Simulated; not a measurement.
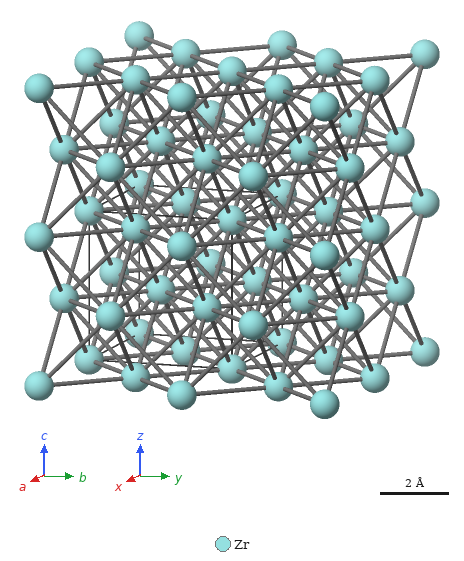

A scan of a crystal of Zr (Fm-3m): the cell is strained equally along x and y and separately along z, with the atoms kept at their fractional coordinates. x, y and z are the Cartesian axes of the input. The picture shows the reference cell. Style: ball-and-stick. Shown: the conventional cell (4 times the calculation's cell), repeated 2 × 2 × 2 with one cell outlined, slightly off an axis. Lengths and directions refer to the drawn axes.

Level of theory: DFT PBEsol, scalar-relativistic, plane waves, PAW. Set-up: plane-wave cutoff 420 eV; k-point mesh 18 × 18 × 18; occupations gaussian; smearing width 0.15 eV; no spin polarisation. Energies (free energies at the smearing named) are counted from the cell as listed in its source, which wasn't relaxed.

The input:
```yaml
crystal:
  lattice:
    - [0.0, 2.255, 2.255]
    - [2.255, 0.0, 2.255]
    - [2.255, 2.255, 0.0]
  atoms:
    - { symbol: Zr, position: [0.0, 0.0, 0.0] }
basis:
  ecutwfc: 420
kpoints:
  mp_grid: { grid: [18, 18, 18] }
hamiltonian:
  xc: pbesol
scf:
  occupations: { method: gaussian, width: 0.15 }
output:
  forces: true
  stress: true
  eigenvalues: true
```

Give the energy at each point on a grid with rows −0.080, −0.040, 0.000, 0.040, 0.080 and columns −0.080, −0.040, 0.000, 0.040, 0.080 (strain along x and y; strain along z).

Rows: strain along x and y; columns: strain along z; values in meV/atom.

```csv
,−0.080,−0.040,0.000,0.040,0.080
−0.080,346,220,131,75,46
−0.040,123,52,14,4,19
0.000,21,−3,0,28,78
0.040,17,34,72,132,209
0.080,91,144,213,299,400
```

In pairs of (strain along x and y; strain along z): the lowest computed point lies at (0.000, −0.040) (−3 meV/atom), the highest at (0.080, 0.080) (400 meV/atom). The valley is tilted: raising the in-plane strain is made harder by raising the strain along z. Over the ranges scanned the energy rises more along the first axis, the in-plane strain. The pressure runs from −16.1 GPa at (0.080, 0.080) to 30.0 GPa at (−0.080, −0.080).

Run times: 25 of the runs behind this (PBEsol single point) needed 1.3 to 4 s of wall time each (median 3.2 s), on one thread (processor not recorded). The program was a development build.
